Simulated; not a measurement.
# What a change does: single-point calculation on GaP

System: GaP (P1, 6 atoms in the cell).
Method of run 1: DFT PBE, scalar-relativistic, plane waves, PAW, no spin polarisation.

The structure derives from an entry of the Crystallography Open Database. Text and figures count atoms from 1; the logs count them from 0 in places.

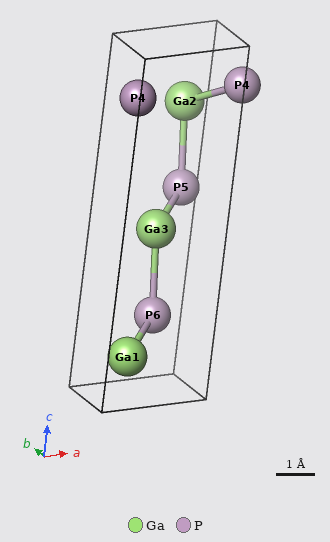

Figure 1. The structure as given in the input (ball-and-stick view of the cell of the calculation, set on other vectors, seen at an oblique angle; atoms are numbered from 1 in the order of the input). An atom can appear more than once, as a periodic image. Near neighbours in the periodic cell (some may lie outside the picture): Ga has 4 P at 2.36 to 2.91 Å; P has 4 Ga at 2.36 to 2.91 Å.

### Input, run 1
```yaml
crystal:
  lattice:
    - [2.72525, -2.72525, 0.0]
    - [2.72525, 0.0, -2.72525]
    - [8.6299583333, 4.087875, 3.6336666667]
  atoms:
    - { symbol: Ga, position: [0.60415, 0.5833111111, 0.1250333333] }
    - { symbol: Ga, position: [-0.39585, -0.5278, 0.7917] }
    - { symbol: Ga, position: [0.10415, 0.0277555556, 0.4583666667] }
    - { symbol: P, position: [0.22915, 0.0833111111, 0.8750333333] }
    - { symbol: P, position: [0.72915, 0.6388666667, 0.5417] }
    - { symbol: P, position: [0.22915, 0.1944222222, 0.2083666667] }
basis:
  ecutwfc: 420
kpoints:
  mp_grid: { grid: [8, 8, 3] }
hamiltonian:
  xc: pbe
scf:
  occupations: { method: gaussian, width: 0.05 }
output:
  forces: true
  stress: true
  eigenvalues: true
  write_density: true
  write_potential: true
  elf: true
  volumetric_format: npy
```

Launched with:
```bash
dft run input.yaml --threads 2 --pin off --max-ram 5120MiB --backend cpu --events-out ev --progress --plain --runs-dir out
```

Hardware: 2 threads of Arm Neoverse V1, 112 GiB of memory available, shared host.

### Output, shortened to warnings, some set-up lines, iterations and results (run 1)
```
Basis set: ecut = 420 eV, 2387 PW (Γ), exchange–correlation on 54×54×144 points (8 copies of the dense FFT grid, shifted against one another)
Symmetry: 1 space group operations
k-points: 98 of 192 (time reversal used)
Initial density: superposition of atomic densities (neutral atoms: chi_scale 0, normalization atom), corrected by the library's trained network
[...]
SCF iter   1: F=—  HF=-13617.658055 eV  |F-HF|=—  |Δ(HF+E_count)|=         —  Δρ=2.19e-3  dr2=1.06e-2  ethr=1.77e-3  ⟨swp⟩=7.1  Hψ=15217  notcnv=0  defer=13
SCF iter   2: F=—  HF=-13617.651796 eV  |F-HF|=—  |Δ(HF+E_count)|=   6.26e-3  Δρ=1.32e-3  dr2=4.06e-3  ethr=1.96e-5  ⟨swp⟩=2.2  Hψ=6709  notcnv=0  defer=41
SCF iter   3: F=—  HF=-13617.651579 eV  |F-HF|=—  |Δ(HF+E_count)|=   2.17e-4  Δρ=7.34e-4  dr2=1.42e-3  ethr=7.52e-6  ⟨swp⟩=2.0  Hψ=5713  notcnv=0  defer=41
SCF iter   4: F=—  HF=-13617.651265 eV  |F-HF|=—  |Δ(HF+E_count)|=   3.14e-4  Δρ=3.27e-4  dr2=4.07e-4  ethr=2.62e-6  ⟨swp⟩=2.4  Hψ=5652  notcnv=0  defer=41
SCF iter   5: F=—  HF=-13617.651222 eV  |F-HF|=—  |Δ(HF+E_count)|=   4.31e-5  Δρ=1.35e-4  dr2=1.31e-4  ethr=7.53e-7  ⟨swp⟩=2.6  Hψ=5903  notcnv=0  defer=41
SCF iter   6: F=—  HF=-13617.651208 eV  |F-HF|=—  |Δ(HF+E_count)|=   1.41e-5  Δρ=5.45e-5  dr2=2.05e-5  ethr=2.42e-7  ⟨swp⟩=2.0  Hψ=3651  notcnv=0  defer=41
SCF iter   7: F=—  HF=-13617.651211 eV  |F-HF|=—  |Δ(HF+E_count)|=   2.88e-6  Δρ=3.26e-5  dr2=2.61e-6  ethr=3.79e-8  ⟨swp⟩=2.0  Hψ=5872  notcnv=0  defer=43
SCF iter   8: F=—  HF=-13617.651210 eV  |F-HF|=—  |Δ(HF+E_count)|=   5.64e-7  Δρ=2.08e-5  dr2=1.04e-6  ethr=4.83e-9  ⟨swp⟩=2.0  Hψ=5847  notcnv=0  defer=46
SCF iter   9: F=—  HF=-13617.651210 eV  |F-HF|=—  |Δ(HF+E_count)|=   1.28e-7  Δρ=1.04e-5  dr2=1.71e-7  ethr=1.93e-9  ⟨swp⟩=2.0  Hψ=5762  notcnv=0  defer=46
SCF iter  10: F=-13617.651210 eV  HF=-13617.651210 eV  |F-HF|=4.09e-9  |Δ(HF+E_count)|=   3.28e-8  Δρ=1.98e-6  dr2=8.25e-9  ethr=1.85e-10  ⟨swp⟩=15.1  Hψ=24364  notcnv=0
SCF 1 converged in 10 iterations: F = -13617.651210 eV  dr2 = 8.25e-9
SCF converged after 10 iterations
Free energy (F): -13617.651210 eV
Harris-Foulkes:  -13617.651210 eV  (|F-HF|=4.09e-9)
Internal energy: -13617.650881 eV  (E = F + TS)
E sigma→0 (E₀):  -13617.651046 eV
Entropy (-TS):   -0.000328 eV (-0.055 meV/atom)
Fermi energy:    7.338670 eV
--- Per-component energies (eV) ---
  E_band       = -174.926318
  E_kinetic    = 556.625576
  E_local      = -6557.278212  (includes V_loc(G=0)·N_el)
  E_nonlocal   = 1376.624466
  E_hartree    = 3030.915103
  E_xc         = -391.013960
  E_vxc        = -355.321418  (∫ρ·V_xc dr)
  E_paw        = -7675.296719  (= ΣΔE_a)
  E_vpaw       = -1257.404656  (= ΣTr[D̂ρ^β])
  E_aug_tail   = -0.000319  (compensation charges beyond the density's cutoff)
  E_ewald      = -3958.226816
  E_smearing   = -0.000328  (= −TS)
  E_closure    = 0.000000  (closes the sum)
  Σ components = -13617.651210   (vs F -13617.651210, Δ=0.00e0)
--- Forces (eV/Å), atoms counted from 1 ---
  atom   1  Ga    -0.44250220     0.29576716    -0.40608287
  atom   2  Ga    -0.21021177     0.16188424    -0.07485759
  atom   3  Ga     0.16192910     0.15163775     0.08793574
  atom   4  P      0.62383867    -0.16627154     0.64795714
  atom   5  P     -0.12486057    -0.23066844    -0.12306530
  atom   6  P     -0.00818616    -0.21232723    -0.13187245
  max |Σ_I F_I| component: 2.19e-5 eV/Å
--- Stress (GPa, compression-positive) ---
        2.117208       1.411056      -0.877248
        1.411056       2.199392       1.310608
       -0.877248       1.310608      -0.040361
  P = ⅓ Tr σ = 1.4254 GPa (14.254 kbar)
```

The input of run 2 differs as follows (lines with − go, lines with + come):
```diff
+  convergence: { dr2_threshold: 1.0e-14 }
+  max_iter: 60
-  write_density: true
-  write_potential: true
-  elf: true
-  volumetric_format: npy
```

Predict how the results change.

Both reach the same energy, so the change doesn't alter the result. The SCF takes 20 iterations against 10.

### Output, shortened to warnings, some set-up lines, iterations and results (run 2)
```
Basis set: ecut = 420 eV, 2387 PW (Γ), exchange–correlation on 54×54×144 points (8 copies of the dense FFT grid, shifted against one another)
Symmetry: 1 space group operations
k-points: 98 of 192 (time reversal used)
Initial density: superposition of atomic densities (neutral atoms: chi_scale 0, normalization atom), corrected by the library's trained network
[...]
SCF iter   1: F=—  HF=-13617.658055 eV  |F-HF|=—  |Δ(HF+E_count)|=         —  Δρ=2.19e-3  dr2=1.06e-2  ethr=1.77e-3  ⟨swp⟩=7.1  Hψ=15217  notcnv=0  defer=13
SCF iter   2: F=—  HF=-13617.651796 eV  |F-HF|=—  |Δ(HF+E_count)|=   6.26e-3  Δρ=1.32e-3  dr2=4.06e-3  ethr=1.96e-5  ⟨swp⟩=2.2  Hψ=6709  notcnv=0  defer=41
SCF iter   3: F=—  HF=-13617.651579 eV  |F-HF|=—  |Δ(HF+E_count)|=   2.17e-4  Δρ=7.34e-4  dr2=1.42e-3  ethr=7.52e-6  ⟨swp⟩=2.0  Hψ=5713  notcnv=0  defer=41
SCF iter   4: F=—  HF=-13617.651265 eV  |F-HF|=—  |Δ(HF+E_count)|=   3.14e-4  Δρ=3.27e-4  dr2=4.07e-4  ethr=2.62e-6  ⟨swp⟩=2.4  Hψ=5652  notcnv=0  defer=41
SCF iter   5: F=—  HF=-13617.651222 eV  |F-HF|=—  |Δ(HF+E_count)|=   4.31e-5  Δρ=1.35e-4  dr2=1.31e-4  ethr=7.53e-7  ⟨swp⟩=2.6  Hψ=5903  notcnv=0  defer=41
[... 11 lines ...]
SCF iter  17: F=—  HF=-13617.651210 eV  |F-HF|=—  |Δ(HF+E_count)|=    0.00e0  Δρ=1.94e-8  dr2=8.09e-13  ethr=4.39e-15 (applied; sched 1.00e-12)  ⟨swp⟩=2.0  Hψ=5802  notcnv=0  …
SCF iter  18: F=—  HF=-13617.651210 eV  |F-HF|=—  |Δ(HF+E_count)|=    0.00e0  Δρ=7.28e-9  dr2=3.42e-13  ethr=1.50e-15 (applied; sched 1.00e-12)  ⟨swp⟩=2.0  Hψ=5808  notcnv=0  …
SCF iter  19: F=—  HF=-13617.651210 eV  |F-HF|=—  |Δ(HF+E_count)|=  1.82e-12  Δρ=3.67e-9  dr2=1.08e-13  ethr=6.33e-16 (applied; sched 1.00e-12)  ⟨swp⟩=1.9  Hψ=3373  notcnv=0  …
SCF iter  20: F=-13617.651210 eV  HF=-13617.651210 eV  |F-HF|=3.64e-12  |Δ(HF+E_count)|=  1.82e-12  Δρ=1.28e-9  dr2=8.13e-15  ethr=1.00e-12  ⟨swp⟩=8.6  Hψ=13582  notcnv=0
SCF 1 converged in 20 iterations: F = -13617.651210 eV  dr2 = 8.13e-15
SCF converged after 20 iterations
Free energy (F): -13617.651210 eV
Harris-Foulkes:  -13617.651210 eV  (|F-HF|=3.64e-12)
Internal energy: -13617.650881 eV  (E = F + TS)
E sigma→0 (E₀):  -13617.651046 eV
Entropy (-TS):   -0.000328 eV (-0.055 meV/atom)
Fermi energy:    7.338673 eV
--- Per-component energies (eV) ---
  E_band       = -174.924502
  E_kinetic    = 556.625620
  E_local      = -6557.276882  (includes V_loc(G=0)·N_el)
  E_nonlocal   = 1376.623954
  E_hartree    = 3030.913878
  E_xc         = -391.014012
  E_vxc        = -355.321486  (∫ρ·V_xc dr)
  E_paw        = -7675.296304  (= ΣΔE_a)
  E_vpaw       = -1257.403143  (= ΣTr[D̂ρ^β])
  E_aug_tail   = -0.000319  (compensation charges beyond the density's cutoff)
  E_ewald      = -3958.226816
  E_smearing   = -0.000328  (= −TS)
  E_closure    = 0.000000  (closes the sum)
  Σ components = -13617.651210   (vs F -13617.651210, Δ=0.00e0)
--- Forces (eV/Å), atoms counted from 1 ---
  atom   1  Ga    -0.44251031     0.29575205    -0.40609229
  atom   2  Ga    -0.21020092     0.16189252    -0.07485067
  atom   3  Ga     0.16191828     0.15162772     0.08792432
  atom   4  P      0.62384487    -0.16626853     0.64796309
  atom   5  P     -0.12485747    -0.23066908    -0.12306404
  atom   6  P     -0.00819445    -0.21233468    -0.13188040
  max |Σ_I F_I| component: 2.92e-9 eV/Å
--- Stress (GPa, compression-positive) ---
        2.117202       1.411053      -0.877253
        1.411053       2.199391       1.310605
       -0.877253       1.310605      -0.040367
  P = ⅓ Tr σ = 1.4254 GPa (14.254 kbar)
```

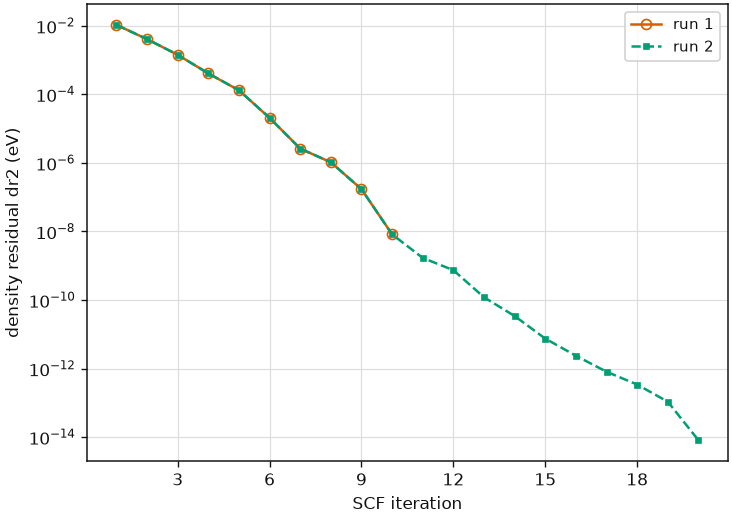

Figure 2. Convergence of the two runs: density residual dr2 against the SCF iteration. Run 1 takes 10 iterations in all, and run 2 takes 20.

### The two runs side by side

```tsv
quantity	run 1	run 2
outcome	converged	converged
free energy per atom (eV)	−2269.6085	−2269.6085
gap on the mesh (eV)	0.00	0.00
pressure (GPa)	1.43	1.43
largest force (eV/Å)	0.915	0.915
SCF iterations	10	20
irreducible k-points	98	98
plane waves at Γ	2387	2387
wall time (shared host)	34 s	44 s
```

For run 2: This input holds a deliberate fault: an extremely tight threshold (`scf.convergence.dr2_threshold`). The threshold was met all the same, at the cost of more iterations.
